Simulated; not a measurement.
# LaAlO$_{3}$: what the fields show

```
La Al O
1.0
     3.81593    0.00000    0.00000
     0.00000    3.81593    0.00000
     0.00000    0.00000    3.81593
La Al O
1 1 3
Direct
  0.50000 0.50000 0.50000
  0.00000 0.00000 0.00000
  0.50000 0.00000 0.00000
  0.00000 0.50000 0.00000
  0.00000 0.00000 0.50000
```

Space group Pm-3m; computed pressure about −5 GPa in this cell.

Theory: DFT, r2SCAN, PAW with the program's default frozen-core files, scalar-relativistic.

Core electrons are frozen (PAW), and the valence fields are smoothed inside the atomic spheres.

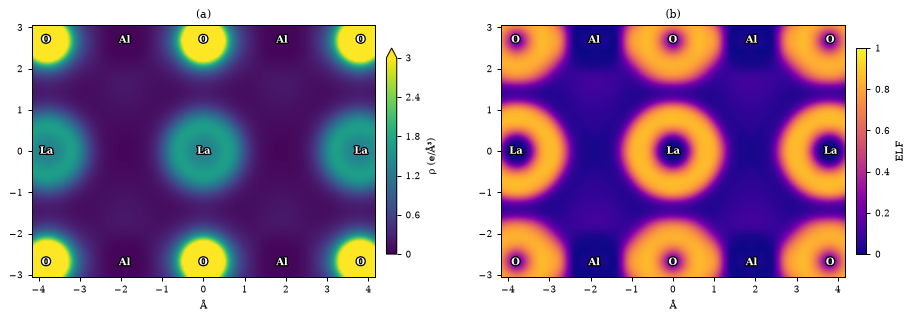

Figure 1. (a) valence charge density (pseudo); (b) ELF on the (011) plane of the conventional cell.

What do the fields say about this system?

The plane passes through La, Al and O nuclei.
Al–O (1.91 Å): the density is about 0.57 e/Å³ at the midpoint; the ELF peaks at about 0.85 in the valence shell of O, 0.6 Å from its nucleus, and is about 0.80 at the midpoint.
La–O (2.70 Å): ρ at the midpoint is about 0.25 e/Å³; the ELF is about 0.15 at the midpoint (a largely ionic contact).
Between the atoms the lowest density in this plane is 0.05 e/Å³.
The features right at La lie inside the PAW spheres, where the map follows smoothed inner orbitals and isn't to be read closely.

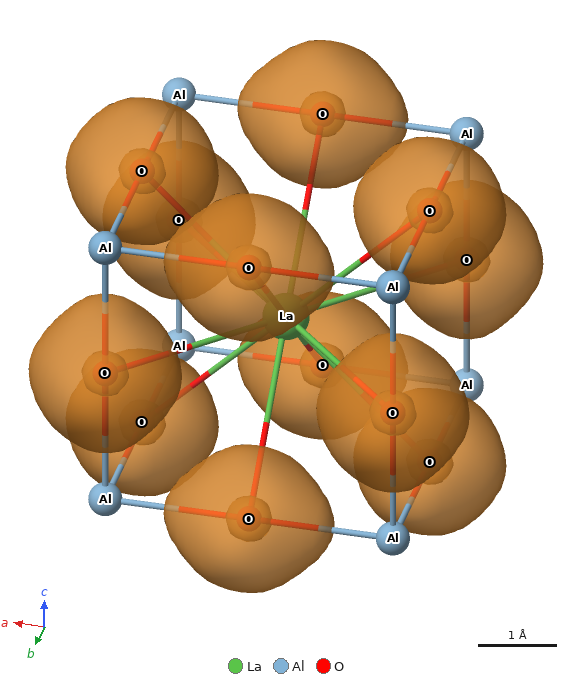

Figure 2. Isosurface of the electron localisation function at 0.6 (orange), seen at an oblique angle. Only the valence region is drawn (cores and ρ < 0.01 e/Å³ removed). Sticks mark near contacts.

What do the ELF domains correspond to?

At this value the surface marks out three regions on O in which the atom's valence shell and bonds are merged, counted in one cell of 5 atoms. Regions shared between cells count once.

Metal or insulator at this level of theory?

It is gapped, with a Kohn–Sham gap of 4.1 eV on the k-point mesh, an upper bound to the gap of this method.

Run time: the run behind this (5 atoms in its input) took 16 s on 2 threads of Arm Neoverse V2, with a peak memory of 0.51 GiB. Command: `dft run input.yaml --threads 2 --pin off --max-ram 6144MiB --backend cpu --events-out ev --progress --plain --runs-dir out`. The host was shared, and the program was a development build.
